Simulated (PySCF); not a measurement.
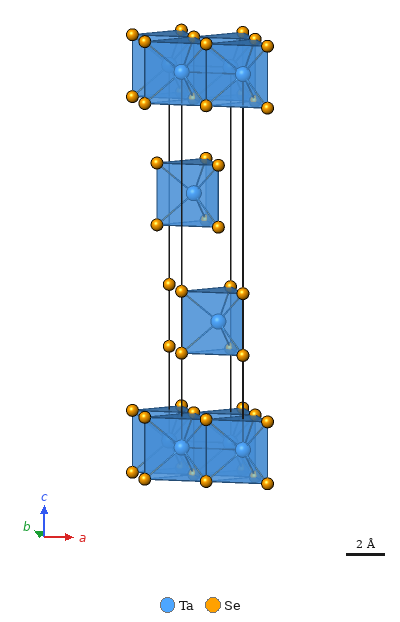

**Figure 1.** The structure (polyhedral view of the cell 3 times as large as that of the calculation, set on its symmetry axes, seen slightly off an axis; polyhedra are completed across the faces of the cell). An atom can appear more than once, as a periodic image.

## Charges calculation of TaSe2

TaSe2 (R3m, 3 atoms in the cell), computed with Kohn-Sham DFT of a periodic cell in Gaussian orbitals, PBE0(a), DZVP-MOLOPT-HYB/GTH-HYB (UZH), no spin polarisation (PySCF 2.14.0).

The structure derives from a Materials Project entry. It belongs to a series of runs on one base structure; here: exact exchange share = 0.15.

### Input
```python
import json
import numpy as np
from pyscf.pbc import gto, scf, dft, df
from pyscf.pbc.tools import pyscf_ase
import spglib
from ase import Atoms
from ase.io import read

conv = read('TaSe2.cif')
a, x, z = spglib.find_primitive((conv.cell[:], conv.get_scaled_positions(), conv.numbers), symprec=1e-4)
atoms = Atoms(z, cell=a, scaled_positions=x, pbc=True)
cell = pyscf_ase.cell_from_ase(atoms)
cell.basis = {'Se': 'DZVP-MOLOPT-HYB-GTH-q6', 'Ta': 'DZVP-MOLOPT-HYB-GTH-q13'}
cell.pseudo = {'Se': 'GTH-HYB-q6', 'Ta': 'GTH-HYB-q13'}
cell.ke_cutoff = 98  # hartree
cell.exp_to_discard = 0.02
cell.precision = 1e-08
cell.max_memory = 5040  # MB
cell.verbose = 4
cell.build()

res = {}
kpts = cell.make_kpts([2, 2, 2])
mf = dft.KRKS(cell, kpts, xc='0.15*HF + 0.85*GGA_X_PBE, GGA_C_PBE', exxdiv='ewald')
mf = mf.density_fit()
mf.with_df._cderi = 'cderi.h5'  # three-centre integrals saved by an earlier run on this cell, basis and mesh
mf.grids = dft.gen_grid.UniformGrids(cell)
mf = mf.smearing(sigma=0.00183747, method='fermi')  # hartree
mf.conv_tol = 1e-07
mf.max_cycle = 60

mf.kernel()
res.update(converged=bool(mf.converged), e_tot=mf.e_tot, nelec=cell.nelectron, nao=cell.nao, mesh=list(map(int, cell.mesh)), a=cell.lattice_vectors().tolist(), coords=cell.atom_coords().tolist(),
           mo_energy=[np.real(x).tolist() for x in mf.mo_energy], mo_occ=[np.real(x).tolist() for x in mf.mo_occ])
res.update(e_free=mf.e_free, e_zero=mf.e_zero)
res.update(kpts=cell.get_scaled_kpts(kpts).tolist())
res['parts'] = {k: float(np.real(v)) for k, v in mf.scf_summary.items() if np.isscalar(v)}
json.dump(res, open('results.json', 'w'))
if not mf.converged:
    raise SystemExit('SCF not converged')

print('levels (eV)')
for i, kp in enumerate(res['kpts'][:40]):
    print('k %7.4f %7.4f %7.4f  ' % tuple(kp), ' '.join('%.3f' % (x * 27.211386) for x in res['mo_energy'][i][:18]))

# Mulliken populations
dm, s = np.asarray(mf.make_rdm1()), np.asarray(mf.get_ovlp())
sites = cell.aoslice_by_atom()[:, 2:]
tot = np.einsum('kij,kji->i', dm, s).real / len(kpts)
res['mulliken'] = [cell.atom_charge(i) - tot[a0:a1].sum() for i, (a0, a1) in enumerate(sites)]
print('Mulliken charges', np.round(res['mulliken'], 5))
res['meta_lowdin'] = mf.mulliken_meta()[1].tolist()
res['done'] = True
json.dump(res, open('results.json', 'w'))
```

### File TaSe2.cif
```
data_TaSe2
_cell_length_a 3.47180812
_cell_length_b 3.47180812
_cell_length_c 20.21780361
_cell_angle_alpha 90.00000000
_cell_angle_beta 90.00000000
_cell_angle_gamma 120.00000000
_space_group_name_H-M_alt 'R3m'
_space_group_name_Hall 'R 3 -2"'
_space_group_IT_number 160
loop_
_space_group_symop_operation_xyz
'x,y,z'
'-y,x-y,z'
'-x+y,-x,z'
'-y,-x,z'
'-x+y,y,z'
'x,x-y,z'
'x+2/3,y+1/3,z+1/3'
'-y+2/3,x-y+1/3,z+1/3'
'-x+y+2/3,-x+1/3,z+1/3'
'-y+2/3,-x+1/3,z+1/3'
'-x+y+2/3,y+1/3,z+1/3'
'x+2/3,x-y+1/3,z+1/3'
'x+1/3,y+2/3,z+2/3'
'-y+1/3,x-y+2/3,z+2/3'
'-x+y+1/3,-x+2/3,z+2/3'
'-y+1/3,-x+2/3,z+2/3'
'-x+y+1/3,y+2/3,z+2/3'
'x+1/3,x-y+2/3,z+2/3'
loop_
_atom_site_label
_atom_site_type_symbol
_atom_site_symmetry_multiplicity
_atom_site_Wyckoff_symbol
_atom_site_fract_x
_atom_site_fract_y
_atom_site_fract_z
_atom_site_occupancy
Ta1 Ta 3 a 0.6666666667 0.3333333333 0.3332712633 1
Se1 Se 3 a 0.3333333333 0.6666666667 0.2508377267 1
Se2 Se 3 a 0.6666666667 0.3333333333 0.0822243433 1
```

Hardware: 4 threads of Arm Neoverse V2, 24 GiB of memory available, shared host.

Launched with:
```bash
OMP_NUM_THREADS=4 python -u run.py > log
```

### The program's output
```
UserWarning: Electron number 25 and spin 0 are not consistent in cell

  warnings.warn('Electron number %d and spin %d are not consistent '
Discarded 0 diffused primitive functions, 0 contracted functions

PySCF version 2.14.0

[INPUT] verbose = 4
[INPUT] num. atoms = 3
[INPUT] num. electrons = 25
[INPUT] charge = 0
[INPUT] spin (= nelec alpha-beta = 2S) = 0
[INPUT] symmetry False subgroup None
[INPUT] Mole.unit = angstrom
[INPUT] Symbol           X                Y                Z      unit          X                Y                Z       unit  Magmom
[INPUT]  1 Ta     0.000000000000  -0.000000000000  20.216548690930 AA    0.000000000000  -0.000000000000  38.203740209792 Bohr   0.0
[INPUT]  2 Se     0.000000000000  -0.000000000000  11.810655767073 AA    0.000000000000  -0.000000000000  22.318904751284 Bohr   0.0
[INPUT]  3 Se    -0.000000000000   0.000000000000  15.140931365475 AA   -0.000000000000   0.000000000000  28.612213551584 Bohr   0.0

nuclear repulsion = -49.2161158283494
number of shells = 10
number of NR pGTOs = 168
number of NR cGTOs = 52
basis = {'Se': 'DZVP-MOLOPT-HYB-GTH-q6', 'Ta': 'DZVP-MOLOPT-HYB-GTH-q13'}
ecp = {}
lattice vectors  a1 [3.280383252, 1.893930154, 12.735370554]
                 a2 [-3.280383252, 1.893930154, 12.735370554]
                 a3 [0.000000000, -3.787860307, 12.735370554]
dimension = 3
low_dim_ft_type = None
Cell volume = 474.735
exp_to_discard = 0.02
rcut = 32.78679830321154 (nimgs = [6 6 6])
precision = 1e-08
pseudo = {'Se': 'GTH-HYB-q6', 'Ta': 'GTH-HYB-q13'}
ke_cutoff = 98
    = [61 61 61] mesh (226981 PWs)

******** <class 'pyscf.pbc.scf.smearing.SmearingKRKS'> ********
method = SmearingKRKS
initial guess = minao
damping factor = 0
level_shift factor = 0
DIIS = <class 'pyscf.scf.diis.CDIIS'>
diis_start_cycle = 1
diis_space = 8
diis_damp = 0
SCF conv_tol = 1e-07
SCF conv_tol_grad = None
SCF max_cycles = 60
direct_scf = True
direct_scf_tol = 1e-13

******** PBC SCF flags ********
N kpts = 8
Exchange divergence treatment (exxdiv) = ewald
    madelung (= occupied orbital energy shift) = 0.14222429452657792
    Total energy shift due to Ewald probe charge = -1/2 * Nelec*madelung = -1.77780368158
Smearing method = fermi
DF object = <pyscf.pbc.df.df.GDF object>
XC functionals = 0.15*HF + 0.85*GGA_X_PBE, GGA_C_PBE
small_rho_cutoff = 0
Uniform grid, mesh = [61 61 61]
Set gradient conv threshold to 0.000316228

******** <class 'pyscf.pbc.df.rsdf_builder._RSNucBuilder'> ********
mesh = [21 21 21] (9261 PWs)
ke_cutoff = 11.181308978893778
omega = 0.4131734447353982
exclude_d_aux = False
exclude_dd_block = True
j2c_eig_always = False
has_long_range = True
nelec by numeric integration = 24.99999999999953
init E= -71.5125763715854
    sigma = 0.00183747  Optimized mu = 0.237738049361  entropy = 0.849196448686
nelec by numeric integration = 24.999999999999915
    Total E(T) = -63.6408261688279  Free energy = -63.6423865418265  E0 = -63.6416063553272
cycle= 1 E= -63.6408261688279  delta_E= 7.87  |g|=   17  |ddm|=   21
    sigma = 0.00183747  Optimized mu = 0.487915898185  entropy = 0.96180239618
nelec by numeric integration = 25.00000000000031
    Total E(T) = -6.09901345767235  Free energy = -6.10078074072126  E0 = -6.0998970991968
cycle= 2 E= -6.09901345767235  delta_E= 57.5  |g|= 32.2  |ddm|=  111
    sigma = 0.00183747  Optimized mu = 0.286934971736  entropy = 0.79628760504
nelec by numeric integration = 24.99999999999993
    Total E(T) = -75.8672211563355  Free energy = -75.8686843109212  E0 = -75.8679527336283
cycle= 3 E= -75.8672211563355  delta_E= -69.8  |g|= 5.05  |ddm|=  108
    sigma = 0.00183747  Optimized mu = 0.32017985251  entropy = 0.698223914524
nelec by numeric integration = 24.99999999999992
    Total E(T) = -76.1835401264142  Free energy = -76.1848230919104  E0 = -76.1841816091623
cycle= 4 E= -76.1835401264142  delta_E= -0.316  |g|= 5.29  |ddm|= 12.3
    sigma = 0.00183747  Optimized mu = 0.31615325233  entropy = 1.04299172549
nelec by numeric integration = 24.99999999999994
    Total E(T) = -76.4265104226569  Free energy = -76.4284268886627  E0 = -76.4274686556598
cycle= 5 E= -76.4265104226569  delta_E= -0.243  |g|= 4.93  |ddm|= 7.52
    sigma = 0.00183747  Optimized mu = 0.280405387377  entropy = 0.746258306411
nelec by numeric integration = 24.99999999999994
    Total E(T) = -77.0916545033298  Free energy = -77.09302573058  E0 = -77.0923401169549
cycle= 6 E= -77.0916545033298  delta_E= -0.665  |g|=  1.4  |ddm|= 5.14
    sigma = 0.00183747  Optimized mu = 0.289182417257  entropy = 0.766773779312
nelec by numeric integration = 24.99999999999983
    Total E(T) = -77.1403327361556  Free energy = -77.1417416599718  E0 = -77.1410371980637
cycle= 7 E= -77.1403327361556  delta_E= -0.0487  |g|= 1.42  |ddm|= 1.29
    sigma = 0.00183747  Optimized mu = 0.290487592107  entropy = 0.835335609782
nelec by numeric integration = 24.99999999999984
    Total E(T) = -77.1443686367632  Free energy = -77.1459035408861  E0 = -77.1451360888247
cycle= 8 E= -77.1443686367632  delta_E= -0.00404  |g|= 2.65  |ddm|= 1.58
    sigma = 0.00183747  Optimized mu = 0.291426463165  entropy = 0.666021865083
nelec by numeric integration = 24.99999999999994
    Total E(T) = -77.1460611637237  Free energy = -77.1472849589201  E0 = -77.1466730613219
cycle= 9 E= -77.1460611637237  delta_E= -0.00169  |g|= 0.536  |ddm|= 0.883
    sigma = 0.00183747  Optimized mu = 0.292868904836  entropy = 0.588599965559
nelec by numeric integration = 24.999999999999943
    Total E(T) = -77.1465606251899  Free energy = -77.1476421599686  E0 = -77.1471013925793
cycle= 10 E= -77.1465606251899  delta_E= -0.000499  |g|= 0.0696  |ddm|= 0.159
    sigma = 0.00183747  Optimized mu = 0.293798929291  entropy = 0.54630712473
nelec by numeric integration = 24.999999999999943
    Total E(T) = -77.1467701304139  Free energy = -77.1477739533664  E0 = -77.1472720418901
cycle= 11 E= -77.1467701304139  delta_E= -0.00021  |g|= 0.0381  |ddm|= 0.0732
    sigma = 0.00183747  Optimized mu = 0.294337842716  entropy = 0.526866747708
nelec by numeric integration = 24.999999999999943
    Total E(T) = -77.1468248588989  Free energy = -77.1477929607418  E0 = -77.1473089098204
cycle= 12 E= -77.1468248588989  delta_E= -5.47e-05  |g|= 0.00255  |ddm|= 0.0333
    sigma = 0.00183747  Optimized mu = 0.294443164175  entropy = 0.525188558525
nelec by numeric integration = 24.99999999999994
    Total E(T) = -77.1468282000253  Free energy = -77.147793218246  E0 = -77.1473107091357
cycle= 13 E= -77.1468282000253  delta_E= -3.34e-06  |g|= 0.000855  |ddm|= 0.00463
    sigma = 0.00183747  Optimized mu = 0.294450948805  entropy = 0.524942253039
nelec by numeric integration = 24.99999999999994
    Total E(T) = -77.1468286612422  Free energy = -77.1477932268839  E0 = -77.1473109440631
cycle= 14 E= -77.1468286612422  delta_E= -4.61e-07  |g|= 0.000233  |ddm|= 0.00114
    sigma = 0.00183747  Optimized mu = 0.294447047357  entropy = 0.525046987055
nelec by numeric integration = 24.999999999999936
    Total E(T) = -77.1468284743  Free energy = -77.1477932323873  E0 = -77.1473108533436
cycle= 15 E= -77.1468284743  delta_E= 1.87e-07  |g|= 3.79e-05  |ddm|= 0.00152
    sigma = 0.00183747  Optimized mu = 0.294446393903  entropy = 0.525063390077
nelec by numeric integration = 24.999999999999943
    Total E(T) = -77.1468284619464  Free energy = -77.1477932501738  E0 = -77.1473108560601
cycle= 16 E= -77.1468284619464  delta_E= 1.24e-08  |g|= 3.4e-05  |ddm|= 0.00307
    sigma = 0.00183747  Optimized mu = 0.294446056024  entropy = 0.525011804331
```

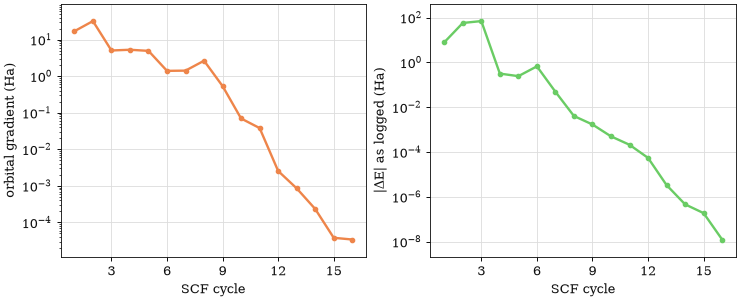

**Figure 2.** Convergence of the self-consistent field: orbital gradient and size of the energy change against the SCF cycle. The residual falls almost steadily, with no more than small rises.

```
nelec by numeric integration = 24.999999999999936
    Total E(T) = -77.1468286946911  Free energy = -77.1477933881312  E0 = -77.1473110414112
Extra cycle  E= -77.1468286946911  delta_E= -2.33e-07  |g|= 9.34e-05  |ddm|= 0.00957
converged SCF energy = -77.1468286946911
levels (eV)
k  0.0000  0.0000  0.0000   -61.992 -28.016 -27.916 -27.915 -6.882 -5.395 1.817 5.868 5.868 6.926 6.926 7.462 9.298 12.065 12.065 12.279 12.279 13.142
k -0.0000 -0.0000  0.5000   -61.982 -28.152 -27.979 -27.973 -5.199 -4.811 2.016 3.448 4.043 5.194 6.587 6.945 7.782 12.234 12.509 13.214 13.667 14.063
k  0.0000  0.5000  0.0000   -61.982 -28.152 -27.979 -27.973 -5.199 -4.811 2.016 3.448 4.043 5.194 6.587 6.945 7.784 12.234 12.509 13.214 13.667 14.063
k -0.0000  0.5000  0.5000   -61.982 -28.152 -27.980 -27.973 -5.140 -4.884 2.105 3.326 4.318 5.275 6.095 6.791 8.046 12.205 12.569 12.916 14.064 14.500
k  0.5000 -0.0000 -0.0000   -61.982 -28.152 -27.979 -27.973 -5.199 -4.811 2.016 3.448 4.043 5.194 6.587 6.945 7.784 12.234 12.509 13.214 13.667 14.063
k  0.5000 -0.0000  0.5000   -61.982 -28.152 -27.980 -27.973 -5.140 -4.884 2.105 3.326 4.318 5.275 6.095 6.791 8.045 12.205 12.569 12.916 14.064 14.500
k  0.5000  0.5000 -0.0000   -61.982 -28.152 -27.980 -27.973 -5.140 -4.884 2.105 3.326 4.318 5.275 6.095 6.791 8.043 12.205 12.569 12.916 14.064 14.500
k  0.5000  0.5000  0.5000   -61.992 -28.016 -27.916 -27.915 -6.730 -5.654 2.674 5.510 5.847 5.847 6.962 6.962 10.117 12.135 12.135 12.170 12.170 13.880
Mulliken charges [ 0.01895 -0.0164  -0.00255]
 ** Mulliken pop on meta-lowdin orthogonal AOs **
 ** Mulliken pop  **
pop of  0 Ta 5s           1.78193
pop of  0 Ta 6s           1.52027
pop of  0 Ta 7s           0.09749
pop of  0 Ta 5px          1.85294
pop of  0 Ta 5py          1.85311
pop of  0 Ta 5pz          1.85224
pop of  0 Ta 6px          0.39545
pop of  0 Ta 6py          0.39582
pop of  0 Ta 6pz          0.38465
pop of  0 Ta 5dxy         0.62602
pop of  0 Ta 5dyz         0.81124
pop of  0 Ta 5dz^2        0.48747
pop of  0 Ta 5dxz         0.81122
pop of  0 Ta 5dx2-y2      0.62673
pop of  0 Ta 6dxy         0.03736
pop of  0 Ta 6dyz         0.06792
pop of  0 Ta 6dz^2        0.07231
pop of  0 Ta 6dxz         0.06792
pop of  0 Ta 6dx2-y2      0.03744
pop of  0 Ta 5f-3         0.00752
pop of  0 Ta 5f-2         0.00967
pop of  0 Ta 5f-1         0.01414
pop of  0 Ta 5f+0         0.01340
pop of  0 Ta 5f+1         0.01412
pop of  0 Ta 5f+2         0.00967
pop of  0 Ta 5f+3         0.02451
pop of  1 Se 4s           1.87405
pop of  1 Se 5s           0.04407
pop of  1 Se 4px          0.95732
pop of  1 Se 4py          0.95734
pop of  1 Se 4pz          0.99915
pop of  1 Se 5px          0.18979
pop of  1 Se 5py          0.18979
pop of  1 Se 5pz          0.27372
pop of  1 Se 4dxy         0.01285
pop of  1 Se 4dyz         0.01931
pop of  1 Se 4dz^2        0.01985
pop of  1 Se 4dxz         0.01927
pop of  1 Se 4dx2-y2      0.01289
pop of  2 Se 4s           1.87411
pop of  2 Se 5s           0.04274
pop of  2 Se 4px          0.95233
pop of  2 Se 4py          0.95239
pop of  2 Se 4pz          1.00649
pop of  2 Se 5px          0.18913
pop of  2 Se 5py          0.18913
pop of  2 Se 5pz          0.26036
pop of  2 Se 4dxy         0.01346
pop of  2 Se 4dyz         0.02297
pop of  2 Se 4dz^2        0.01845
pop of  2 Se 4dxz         0.02296
pop of  2 Se 4dx2-y2      0.01350
 ** Mulliken atomic charges  **
charge of    0Ta =     -0.87258
charge of    1Se =      0.43060
charge of    2Se =      0.44198
```

### Summary

| quantity | value |
| --- | --- |
| outcome | converged |
| space group (tolerance 0.01 Å) | R3m (160) |
| electrons treated | 25 |
| free energy | −2099.2984 eV |
| total energy | −2099.2722 eV |
| Fermi energy | 8.012 eV |
| gap on the k-point mesh | none (metallic) |
| wall time | 3.7 min (CPU time 14 min) |
| peak memory | 5 GiB |

Points of doubt noted for this run: coarse mesh; mesh coarse for exact exchange. Spin–orbit coupling is left out, which matters for Ta. The k-point mesh may be coarse for a cell of this size, so the results may not be converged.
